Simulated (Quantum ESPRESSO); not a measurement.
**Relaxation of cell and atoms of Ga₂O₃ (part 1 of 2)**

Ga₂O₃ (C2/m, 10 atoms in the cell), computed with Kohn-Sham DFT of a periodic cell, RPBE with D3, PseudoDojo 0.4.1 SR PBE standard (Quantum ESPRESSO 7.5).

The structure derives from an entry of the Crystallography Open Database. The run did not end well.

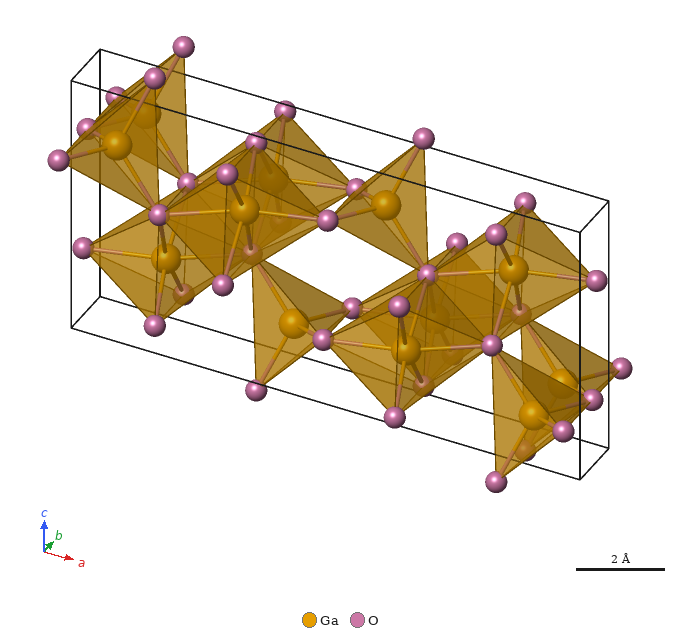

*The input geometry (polyhedral view of the cell 2 times as large as that of the calculation, set on its symmetry axes, seen slightly off an axis; polyhedra are completed across the faces of the cell).*

Input
```
&CONTROL
  calculation = 'vc-relax'
  prefix = 'pwscf'
  outdir = './tmp'
  pseudo_dir = './pseudo'
  tprnfor = .true.
  tstress = .true.
  disk_io = 'low'
  nstep = 40
  forc_conv_thr = 0.0004
  etot_conv_thr = 1d-05
/
&SYSTEM
  ibrav = 0
  nat = 10
  ntyp = 2
  ecutwfc = 84
  nbnd = 57
  input_dft = 'rpbe'
  occupations = 'smearing'
  smearing = 'fd'
  degauss = 0.00367493
  vdw_corr = 'grimme-d3'
  dftd3_version = 3
/
&ELECTRONS
  conv_thr = 2d-09
  electron_maxstep = 120
  mixing_beta = 0.5
/
&IONS
  ion_dynamics = 'bfgs'
/
&CELL
  cell_dynamics = 'bfgs'
  press = 0
  press_conv_thr = 0.3
/
ATOMIC_SPECIES
Ga    69.7230 Ga.upf
O     15.9990 O.upf
CELL_PARAMETERS angstrom
   6.1070000000   -1.5185500000    0.0000000000
   6.1070000000    1.5185500000    0.0000000000
  -1.3859888959    0.0000000000    5.6300087380
ATOMIC_POSITIONS crystal
Ga     0.3413400000    0.3413400000    0.6859800000
Ga     0.6586600000    0.6586600000    0.3140200000
Ga     0.9095000000    0.9095000000    0.2054000000
Ga     0.0905000000    0.0905000000    0.7946000000
O      0.5041000000    0.5041000000    0.7434000000
O      0.4959000000    0.4959000000    0.2566000000
O      0.8267000000    0.8267000000    0.4368000000
O      0.1733000000    0.1733000000    0.5632000000
O      0.8355000000    0.8355000000    0.8902000000
O      0.1645000000    0.1645000000    0.1098000000
K_POINTS automatic
4 4 2 0 0 0
```

Run on 1 thread of Arm Neoverse V1, 24 GiB of memory available, shared host.

Launch command:
```bash
OMP_NUM_THREADS=1 pw.x -in pw.in > pw.out
```

The program's output
```
This program is part of the open-source Quantum ESPRESSO suite
     for quantum simulation of materials; please cite
         "P. Giannozzi et al., J. Phys.:Condens. Matter 21 395502 (2009);
         "P. Giannozzi et al., J. Phys.:Condens. Matter 29 465901 (2017);
         "P. Giannozzi et al., J. Chem. Phys. 152 154105 (2020);
          URL
     in publications or presentations arising from this work. More details at

     IMPORTANT: XC functional enforced from input :
     Exchange-correlation= RPBE
                           (   1   4  44   4   0   0   0)
     Any further DFT definition will be discarded
     Please, verify this is what you really want

     Message from routine setup:
     using ibrav=0 with symmetry is DISCOURAGED, use correct ibrav instead

     G-vector sticks info
     --------------------
     sticks:   dense  smooth     PW     G-vecs:    dense   smooth      PW
     Sum        1767    1767    533                73341    73341   12037

     Using Slab Decomposition

     bravais-lattice index     =            0
     lattice parameter (alat)  =      11.8920  a.u.
     unit-cell volume          =     704.6812 (a.u.)^3
     number of atoms/cell      =           10
     number of atomic types    =            2
     number of electrons       =        88.00
     number of Kohn-Sham states=           57
     kinetic-energy cutoff     =      84.0000  Ry
     charge density cutoff     =     336.0000  Ry
     scf convergence threshold =      2.0E-09
     mixing beta               =       0.5000
     number of iterations used =            8  plain     mixing
     energy convergence thresh.=      1.0E-05
     force convergence thresh. =      4.0E-04
     press convergence thresh. =      3.0E-01
     Exchange-correlation= RPBE
                           (   1   4  44   4   0   0   0)
     nstep                     =           40

     celldm(1)=  11.891986  celldm(2)=   0.000000  celldm(3)=   0.000000
     celldm(4)=   0.000000  celldm(5)=   0.000000  celldm(6)=   0.000000

     crystal axes: (cart. coord. in units of alat)
               a(1) = (   0.970448  -0.241309   0.000000 )
               a(2) = (   0.970448   0.241309   0.000000 )
               a(3) = (  -0.220244   0.000000   0.894651 )

     reciprocal axes: (cart. coord. in units 2 pi/alat)
               b(1) = (  0.515226 -2.072032  0.126838 )
               b(2) = (  0.515226  2.072032  0.126838 )
               b(3) = ( -0.000000  0.000000  1.117755 )

     PseudoPot. # 1 for Ga read from file:
     Ga.upf
     Pseudo is Norm-conserving + core correction, Zval = 13.0
     Generated using ONCVPSP code by D. R. Hamann
     Using radial grid of 1902 points,  6 beta functions with:
                l(1) =   0
                l(2) =   0
                l(3) =   1
                l(4) =   1
                l(5) =   2
                l(6) =   2

     PseudoPot. # 2 for O  read from file:
     O.upf
     Pseudo is Norm-conserving + core correction, Zval =  6.0
     Generated using ONCVPSP code by D. R. Hamann
     Using radial grid of  936 points,  5 beta functions with:
                l(1) =   0
                l(2) =   0
                l(3) =   1
                l(4) =   1
                l(5) =   2

     atomic species   valence    mass     pseudopotential
     Ga               13.00    69.72300     Ga( 1.00)
     O                 6.00    15.99900     O ( 1.00)

      4 Sym. Ops., with inversion, found

   Cartesian axes

     site n.     atom                  positions (alat units)
         1        Ga     tau(   1) = (   0.5114226  -0.0000000   0.6137126  )
         2        Ga     tau(   2) = (   1.2092299   0.0000000   0.2809382  )
         3        Ga     tau(   3) = (   1.7200074   0.0000000   0.1837613  )
         4        Ga     tau(   4) = (   0.0006452   0.0000000   0.7108895  )
         5        O      tau(   5) = (   0.8146765  -0.0000000   0.6650834  )
         6        O      tau(   6) = (   0.9059760   0.0000000   0.2295674  )
         7        O      tau(   7) = (   1.5083366   0.0000000   0.3907835  )
         8        O      tau(   8) = (   0.2123159   0.0000000   0.5038673  )
         9        O      tau(   9) = (   1.4255579  -0.0000000   0.7964182  )
        10        O      tau(  10) = (   0.2950947   0.0000000   0.0982327  )

     --------------------------------------------
     DFT-D3 Dispersion Correction (3-body terms):
     --------------------------------------------
       Reference C6 values for interpolation:

         atom   Coordination number   C6
         O          0.000            31.01
         O          0.993            25.63
         O          1.989            20.74
         Ga         0.000           967.50
         Ga         0.960           843.30
         Ga         1.931           515.75
         Ga         2.923           344.63

       Values used:

         atom   Coordination number  R0_AB[au]  C6      C8
         Ga         8.352            3.740    344.63  38742.74
         Ga         8.352            3.740    344.63  38742.74
         Ga         6.179            3.740    344.63  38742.74
         Ga         6.179            3.740    344.63  38742.74
         O          3.006            2.345     20.74    418.58
         O          3.006            2.345     20.74    418.58
         O          3.730            2.345     20.74    418.58
         O          3.730            2.345     20.74    418.58
         O          2.986            2.345     20.74    418.58
         O          2.986            2.345     20.74    418.58

         Molecular C6 ( Ry / a.u.^6 ) =      9968.91

     number of k points=    14  Fermi-Dirac smearing, width (Ry)=  0.0037
                       cart. coord. in units 2pi/alat
        k(    1) = (   0.0000000   0.0000000   0.0000000), wk =   0.0625000
        k(    2) = (   0.0000000   0.0000000  -0.5588773), wk =   0.0625000
        k(    3) = (   0.1288064   0.5180079   0.0317094), wk =   0.2500000
        k(    4) = (   0.1288064   0.5180079  -0.5271678), wk =   0.2500000
        k(    5) = (  -0.2576129  -1.0360159  -0.0634188), wk =   0.1250000
        k(    6) = (  -0.2576129  -1.0360159  -0.6222961), wk =   0.1250000
        k(    7) = (   0.2576129   0.0000000   0.0634188), wk =   0.1250000
        k(    8) = (   0.2576129   0.0000000  -0.4954584), wk =   0.1250000
        k(    9) = (  -0.1288064  -1.5540238  -0.0317094), wk =   0.2500000
        k(   10) = (  -0.1288064  -1.5540238  -0.5905867), wk =   0.2500000
        k(   11) = (   0.0000000  -1.0360159   0.0000000), wk =   0.1250000
        k(   12) = (   0.0000000  -1.0360159  -0.5588773), wk =   0.1250000
        k(   13) = (  -0.5152258   0.0000000  -0.1268377), wk =   0.0625000
        k(   14) = (  -0.5152258   0.0000000  -0.6857149), wk =   0.0625000

     Dense  grid:    73341 G-vectors     FFT dimensions: (  72,  72,  64)

     Initial potential from superposition of free atoms

     starting charge      87.9893, renormalised to      88.0000
     Starting wfcs are   60 randomized atomic wfcs

     Self-consistent Calculation

     iteration #  1     ecut=    84.00 Ry     beta= 0.50
     Davidson diagonalization with overlap
     ethr =  1.00E-02,  avg # of iterations =  3.5

     total energy              =    -810.64353178 Ry
     estimated scf accuracy    <       2.48648730 Ry

     iteration #  2     ecut=    84.00 Ry     beta= 0.50
     Davidson diagonalization with overlap
     ethr =  2.83E-03,  avg # of iterations =  2.0

     total energy              =    -811.36757553 Ry
     estimated scf accuracy    <       0.38286104 Ry

     iteration #  3     ecut=    84.00 Ry     beta= 0.50
     Davidson diagonalization with overlap
     ethr =  4.35E-04,  avg # of iterations =  2.5

     total energy              =    -811.42994209 Ry
     estimated scf accuracy    <       0.02033935 Ry

     iteration #  4     ecut=    84.00 Ry     beta= 0.50
     Davidson diagonalization with overlap
     ethr =  2.31E-05,  avg # of iterations =  8.1

     total energy              =    -811.43184829 Ry
     estimated scf accuracy    <       0.00636091 Ry

     iteration #  5     ecut=    84.00 Ry     beta= 0.50
     Davidson diagonalization with overlap
     ethr =  7.23E-06,  avg # of iterations =  3.4

     total energy              =    -811.43257115 Ry
     estimated scf accuracy    <       0.00074025 Ry

     iteration #  6     ecut=    84.00 Ry     beta= 0.50
     Davidson diagonalization with overlap
     ethr =  8.41E-07,  avg # of iterations =  3.4

     total energy              =    -811.43261058 Ry
     estimated scf accuracy    <       0.00009005 Ry

     iteration #  7     ecut=    84.00 Ry     beta= 0.50
     Davidson diagonalization with overlap
     ethr =  1.02E-07,  avg # of iterations =  2.0

     total energy              =    -811.43264426 Ry
     estimated scf accuracy    <       0.00002417 Ry

     iteration #  8     ecut=    84.00 Ry     beta= 0.50
     Davidson diagonalization with overlap
     ethr =  2.75E-08,  avg # of iterations =  1.1

     total energy              =    -811.43264326 Ry
     estimated scf accuracy    <       0.00000610 Ry

     iteration #  9     ecut=    84.00 Ry     beta= 0.50
     Davidson diagonalization with overlap
     ethr =  6.93E-09,  avg # of iterations =  2.0

     total energy              =    -811.43264479 Ry
     estimated scf accuracy    <       0.00000012 Ry

     iteration # 10     ecut=    84.00 Ry     beta= 0.50
     Davidson diagonalization with overlap
     ethr =  1.36E-10,  avg # of iterations =  2.4

     total energy              =    -811.43264480 Ry
     estimated scf accuracy    <       0.00000007 Ry

[... 70 further cycles ...]
     iteration #  3     ecut=    84.00 Ry     beta= 0.50
     Davidson diagonalization with overlap
     ethr =  1.68E-10,  avg # of iterations =  2.0

     total energy              =    -811.44321153 Ry
     estimated scf accuracy    <       0.00000005 Ry

     iteration #  4     ecut=    84.00 Ry     beta= 0.50
     Davidson diagonalization with overlap
     ethr =  5.21E-11,  avg # of iterations =  2.0

     total energy              =    -811.44321154 Ry
     estimated scf accuracy    <          4.9E-09 Ry

     iteration #  5     ecut=    84.00 Ry     beta= 0.50
     Davidson diagonalization with overlap
     ethr =  5.52E-12,  avg # of iterations =  2.0

     total energy              =    -811.44321154 Ry
     estimated scf accuracy    <          3.3E-10 Ry

     iteration #  6     ecut=    84.00 Ry     beta= 0.50
     Davidson diagonalization with overlap
     ethr =  3.71E-13,  avg # of iterations =  2.0

     End of self-consistent calculation

          k = 0.0000 0.0000 0.0000 (  9163 PWs)   bands (ev):

    -9.9997  -8.9812  -8.9430  -8.8216  -8.4029  -8.4027  -4.6184  -4.5881
    -4.5843  -4.5300  -4.4395  -4.4301  -4.4267  -4.4145  -4.3634  -4.2763
    -4.2670  -4.2639  -4.2290  -4.2256  -4.2080  -4.1803  -4.1703  -4.0480
    -3.8934  -3.8385   1.7995   2.8276   3.8838   4.5971   5.2171   5.9845
     6.1289   6.4112   6.6201   6.6673   6.9209   7.0269   7.5754   7.8333
     7.8852   8.0822   8.2589   8.4991  10.7631  14.0765  15.0097  15.2054
    16.2692  17.1274  17.6946  17.9459  19.7106  20.7112  20.9460  21.1600
    21.3300

          k = 0.0000-0.0000-0.5499 (  9192 PWs)   bands (ev):

    -9.7423  -9.3513  -8.9603  -8.6931  -8.5049  -8.3605  -4.5905  -4.5869
    -4.5795  -4.5586  -4.5079  -4.5028  -4.3918  -4.3660  -4.3618  -4.3186
    -4.3171  -4.2729  -4.2420  -4.2305  -4.2223  -4.1775  -4.1266  -4.0530
    -3.9755  -3.5914   2.6291   2.8464   3.7267   4.4632   5.4197   5.9483
     6.1169   6.3426   6.5919   6.5941   6.7204   6.9985   7.0560   7.2087
     7.9113   7.9301   7.9985   8.2500  13.0748  13.2293  15.0148  15.5270
    16.2316  16.4100  18.2510  18.3824  19.9560  20.1199  20.8491  21.5387
    21.8584

          k = 0.1269 0.5103 0.0312 (  9173 PWs)   bands (ev):

    -9.5942  -8.9005  -8.8395  -8.6464  -8.4213  -8.4110  -4.5614  -4.5395
    -4.4938  -4.4841  -4.4690  -4.4438  -4.3933  -4.3698  -4.3588  -4.3334
    -4.3248  -4.2626  -4.2561  -4.2236  -4.2038  -4.0779  -3.9363  -3.8313
    -3.7893  -3.6148   2.0469   2.7594   2.9765   3.9993   5.0207   5.2406
     5.3909   5.5544   6.0476   6.3906   6.4360   6.7078   7.1586   7.4053
     7.5161   7.8502   8.0519   8.4771  13.0494  14.6808  15.1751  16.2958
    17.0187  17.6612  18.0935  18.6378  18.7365  19.1776  19.9632  20.4690
    21.2581

          k = 0.1269 0.5103-0.5187 (  9173 PWs)   bands (ev):

    -9.3981  -9.0971  -8.8383  -8.5916  -8.5288  -8.3925  -4.5442  -4.5362
    -4.5002  -4.4898  -4.4308  -4.4197  -4.3966  -4.3886  -4.3605  -4.3330
    -4.3144  -4.2769  -4.2287  -4.2116  -4.1944  -4.1805  -4.0583  -3.8516
    -3.7687  -3.5622   2.7125   2.8667   3.9849   4.1236   4.3542   4.6647
     5.0876   5.1479   6.0033   6.1862   6.3390   6.7702   7.1923   7.2413
     7.5146   7.7969   8.0193   8.2629  14.0979  14.3958  15.9299  16.2720
    17.5944  17.7166  18.4350  18.9062  19.0951  19.3162  19.4997  20.3076
    21.1322

          k =-0.2538-1.0207-0.0624 (  9164 PWs)   bands (ev):

    -8.9943  -8.8220  -8.7331  -8.6569  -8.4155  -8.4088  -4.5036  -4.4975
    -4.4767  -4.4617  -4.4503  -4.4153  -4.3772  -4.3557  -4.3466  -4.3312
    -4.2474  -4.2101  -4.2051  -4.1871  -4.1662  -4.1630  -3.8440  -3.7144
    -3.4401  -3.4188   2.0010   2.2583   2.6014   3.1093   3.8226   4.5988
     5.1004   5.3477   5.5572   5.5849   6.4819   6.7158   7.1464   7.2627
     7.7589   7.8439   8.0774   8.4159  14.0864  14.8583  15.5113  15.7458
    16.4471  17.1037  18.2560  18.8442  19.6196  19.7590  20.3941  20.7691
    21.2392

          k =-0.2538-1.0207-0.6122 (  9148 PWs)   bands (ev):

    -8.8916  -8.8632  -8.6861  -8.6852  -8.4604  -8.4437  -4.4932  -4.4849
    -4.4657  -4.4621  -4.4105  -4.4063  -4.3837  -4.3531  -4.3391  -4.3128
    -4.2351  -4.2328  -4.1820  -4.1788  -4.1558  -4.1485  -3.7982  -3.7863
    -3.5912  -3.5837   2.4254   2.6358   2.9268   2.9837   4.0678   4.2064
     4.8859   5.0759   5.8174   5.9783   6.1974   6.2559   7.2771   7.3260
     7.5427   7.5617   7.8500   7.9238  15.1914  15.2260  16.1511  16.3015
    16.8850  17.4270  17.6453  18.0903  19.6658  20.0591  20.4662  20.5695
    20.7956

          k = 0.2538-0.0000 0.0624 (  9132 PWs)   bands (ev):
```

Timing: the RPBE+D3 cell relaxation behind this (10 atoms in its input) was stopped at its time limit after 40 min of wall time on one thread of Arm Neoverse V1. The machine was shared, so the time is rough.
